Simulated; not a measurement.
# HfN (F-43m) in the unnamed code: single point with PBE

Aim: the single point of HfN with PBE.

All numbers are computed with the unnamed code; they aren't measurements. Logs are shortened: lines on timing, memory, paths and dates and some standing lists are left out, and cuts for length are marked.

### 1 The cell of the first run

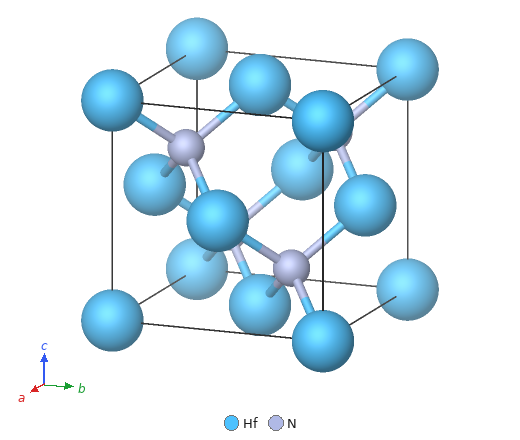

The structure, seen slightly off an axis (hafnium blue, nitrogen light blue).

The cell comes from a database or a generator and needn't be the stable form of this composition.

### 2 Single point, PBE (the cell as VASP's run set it)

input.yaml

```yaml
crystal:
  lattice:
    - [0.0, 2.454822, 2.454822]
    - [2.454822, 0.0, 2.454822]
    - [2.454822, 2.454822, 0.0]
  atoms:
    - { symbol: Hf, position: [0.0, 0.0, 0.0] }
    - { symbol: "N", position: [0.75, 0.75, 0.75] }
kpoints:
  mp_grid: { grid: [9, 9, 9] }
scf:
  occupations: { method: gaussian, width: 0.05 }
hamiltonian:
  xc: pbe
  pseudopotentials: { kind: all_electron, lapw: { basis_error: 0.001 } }
output:
  forces: true
  stress: true
  eigenvalues: true
```

Potentials or basis: all-electron LAPW, scalar-relativistic.

Started as:

```
> dft run input.yaml --threads 1 --pin off --max-ram 3072MiB --backend cpu --events-out ev --progress --plain --runs-dir out
```

The log of the run:

```text
Warning: RAYON_NUM_THREADS=1 ignored (pool sized by the plan → 1); use --threads N
LAPW: plane waves up to 10.147 Å⁻¹, error target 1.0e-3 eV per atom; small_component_spin mean_spin; N in spheres of 0.890 Å, 7 of its electrons in bands, Dirac shells []; Hf in spheres of 1.236 Å, 44 of its electrons in bands, Dirac shells [] (how accurate: hamiltonian.pseudopotentials.lapw.basis_error, Limitations)
Engine: dft, aarch64-unknown-linux-gnu
Pseudopotentials: kind: all_electron
Pseudopotential: Hf, LAPW, valence charge 44, lapw/all_electron/scalar/gaussian/Hf, Koelling and Harmon's equation, gaussian nucleus
Pseudopotential: N, LAPW, valence charge 7, lapw/all_electron/scalar/gaussian/N, Koelling and Harmon's equation, gaussian nucleus
Functional definition: PBE
  parameter kappa = 0.804
  parameter beta = 0.06672455060314922
  exchange = pbe_x(kappa = kappa, mu = beta*pi^2/3)
  correlation = pbe_c(beta = beta)
Crystal: 2 atoms, lattice volume = 29.586 Å³
Basis set: ecut = 392.25198884319366 eV, 531 PW (Γ), exchange–correlation at level 2
Bands: 31, of which v1, the nominal top of the filled ones, is band 26 counted from 1 (25 counted from 0)
Symmetry: 24 space group operations
Space group: F-43m (ITA 216), of the structure as read, at distance tolerance 3.1e-5 Å
k-points: 35 of 729 (time reversal used)
Non-local potential: Hf, projectors of the file, none
Non-local potential: N, projectors of the file, none
Initial density: superposition of atomic densities (chi_scale 0.1, normalization cell, long waves kept (reshape's long-wave potential 0.00 eV rms))
Initial wavefunctions: plane waves of lowest kinetic energy (no species holds an atomic orbital)
Functional: x = pbe(κ = 0.804, μ = 0.2195149727645171), c = pbe(β = 0.06672455060314922)
iter 1 solved again at ethr=1.45e-2 eV; its pass at ethr=1.00e-1 eV (dr2=7.38e0 eV) is discarded
SCF iter   1: F=—  HF=-411745.831281 eV  |F-HF|=—  |Δ(HF+E_count)|=         —  Δρ=1.35e-1  dr2=7.39e0  ethr=1.45e-2  ⟨swp⟩=2.0  Hψ=6618  notcnv=0
preconditioner: auto → LDOS  [metal: Δε(μ)=0.023 eV  Ē_g=18.668 eV  σ=0.050 eV  W_gap=0.26  n_scr=14 (ndim 8)  ℏωp=36.8 eV  f_vac=0.016  D(μ)=2.14/eV (n_scr^D=14)  β→1.0]
iter 2 solved again at ethr=3.46e-4 eV; its pass at ethr=1.45e-2 eV (dr2=1.77e-1 eV) is discarded
SCF iter   2: F=—  HF=-411742.911091 eV  |F-HF|=—  |Δ(HF+E_count)|=    2.92e0  Δρ=3.02e-2  dr2=1.76e-1  ethr=3.46e-4  ⟨swp⟩=2.0  Hψ=5519  notcnv=0
SCF iter   3: F=—  HF=-411743.429323 eV  |F-HF|=—  |Δ(HF+E_count)|=         —  Δρ=8.69e-3  dr2=2.24e-2  ethr=3.46e-4  ⟨swp⟩=3.0  Hψ=3600  notcnv=0
the basis was enlarged: its passes take 469.8 KiB over the memory plan, 1 of 1 planned eigensolver slots
SCF iter   4: F=—  HF=-411743.253116 eV  |F-HF|=—  |Δ(HF+E_count)|=   1.76e-1  Δρ=4.71e-3  dr2=6.39e-3  ethr=4.40e-5  ⟨swp⟩=3.0  Hψ=3717  notcnv=0
SCF iter   5: F=—  HF=-411743.208675 eV  |F-HF|=—  |Δ(HF+E_count)|=   4.44e-2  Δρ=1.81e-3  dr2=8.96e-4  ethr=1.25e-5  ⟨swp⟩=3.0  Hψ=3389  notcnv=0
SCF iter   6: F=—  HF=-411743.206263 eV  |F-HF|=—  |Δ(HF+E_count)|=   2.41e-3  Δρ=4.35e-4  dr2=6.65e-5  ethr=1.76e-6  ⟨swp⟩=3.0  Hψ=3410  notcnv=0
SCF iter   7: F=—  HF=-411743.206214 eV  |F-HF|=—  |Δ(HF+E_count)|=   4.93e-5  Δρ=1.16e-4  dr2=3.38e-6  ethr=1.30e-7  ⟨swp⟩=2.0  Hψ=3265  notcnv=0
SCF iter   8: F=-411743.206216 eV  HF=-411743.206216 eV  |F-HF|=2.81e-8  |Δ(HF+E_count)|=   2.09e-6  Δρ=1.46e-5  dr2=7.34e-8  ethr=6.63e-9  ⟨swp⟩=3.0  Hψ=3336  notcnv=0
SCF 1 converged in 8 iterations: F = -411743.206216 eV  dr2 = 7.34e-8
SCF converged after 8 iterations
Free energy (F): -411743.206216 eV
Harris-Foulkes:  -411743.206216 eV  (|F-HF|=2.81e-8)
Internal energy: -411743.204871 eV  (E = F + TS)
E sigma→0 (E₀):  -411743.205543 eV
Entropy (-TS):   -0.001346 eV (-0.673 meV/atom)
Fermi energy:    18.104890 eV
--- Per-component energies (eV) ---
  E_band       = -5656.592730
  E_kinetic    = 457968.351074
  E_xc         = -8603.370003
  E_electrostatic = -861108.185941  (all electrons and nuclei)
  E_smearing   = -0.001346  (= −TS)
  E_closure    = 0.000000  (closes the sum)
  E_atoms      = -411724.663545  (free atoms, spherical and without spin; not in F)
  Σ components = -411743.206216   (vs F -411743.206216, Δ=0.00e0)
  Basis errors (estimates in eV, not in F): energy 4.4e-4 per atom: plane waves 4.0e-4 (2.4e-4 summed), levels above the bands 0.0e0, relativity 8.9e-8, radial functions 4.1e-5, core shells 1.8e-11; eigenvalues (radial functions only) 2.7e-6; not estimated: angular momenta, meshes, grids; target (lapw.basis_error) 1.0e-3; muffin-tin radii N 0.890 Å, Hf 1.236 Å
--- Forces (eV/Å), atoms counted from 1 ---
  atom   1  Hf    -0.00000000     0.00000000    -0.00000000
  atom   2  N      0.00000000    -0.00000000     0.00000000
  max |Σ_I F_I| component: 1.85e-17 eV/Å
--- Stress (GPa, compression-positive) ---
        0.713636       0.000000       0.000000
        0.000000       0.713636      -0.000000
        0.000000      -0.000000       0.713636
  P = ⅓ Tr σ = 0.7136 GPa (7.136 kbar)
--- Band table (eV; the first three rows and the last of 35) ---
  k-point 0: bands = ["-489.1990", "-359.1141", "-355.9223", "-355.9223", "-355.9223", "-183.8017", "-183.8017", "-183.7813", "-183.7813", "-183.7813", "-44.4008", "-12.9733", "-12.9733", "-12.9733", "1.8242", "5.6501", "5.6501", "5.6501", "5.7186", "5.7186", "5.7186", "5.7958", "12.6685", "12.6685", "12.6685", "17.4522", "20.3611", "20.3611", "24.7068", "24.7068", "24.7068"]
  k-point 1: bands = ["-489.1990", "-359.1141", "-355.9223", "-355.9223", "-355.9223", "-183.8017", "-183.8017", "-183.7813", "-183.7813", "-183.7813", "-44.3984", "-13.0311", "-12.9807", "-12.9807", "1.9646", "5.6507", "5.6529", "5.6529", "5.7137", "5.7137", "5.7187", "5.8011", "12.4139", "12.7577", "12.7577", "18.0868", "20.1725", "20.1725", "24.3892", "24.9654", "24.9654"]
  k-point 2: bands = ["-489.1990", "-359.1141", "-355.9223", "-355.9223", "-355.9223", "-183.8017", "-183.8017", "-183.7813", "-183.7813", "-183.7813", "-44.3923", "-13.1739", "-12.9993", "-12.9993", "2.3068", "5.6543", "5.6593", "5.6593", "5.7030", "5.7030", "5.7191", "5.8079", "12.0819", "12.9637", "12.9637", "19.3426", "19.9640", "19.9640", "23.8012", "25.1322", "25.1322"]
  k-point 34: bands = ["-489.1990", "-359.1141", "-355.9223", "-355.9223", "-355.9223", "-183.8017", "-183.8017", "-183.7813", "-183.7813", "-183.7813", "-44.3739", "-13.3548", "-13.2194", "-13.1248", "3.2884", "5.6542", "5.6709", "5.6832", "5.6869", "5.6894", "5.7002", "5.7691", "12.3830", "13.1102", "14.4590", "16.9954", "19.5606", "21.6316", "23.3462", "24.5803", "27.3808"]
```

Run time: 26 s. Hardware: 1 thread of Arm Neoverse V1, shared host; peak memory 0.32 GiB.

Results:

```
Free energy            : -411743.2062 eV
Pressure               : 0.7 GPa
Band gap on the k mesh : none (metal or under the smearing width)
```

The run has no spin-orbit coupling, so splittings on Hf are missing.
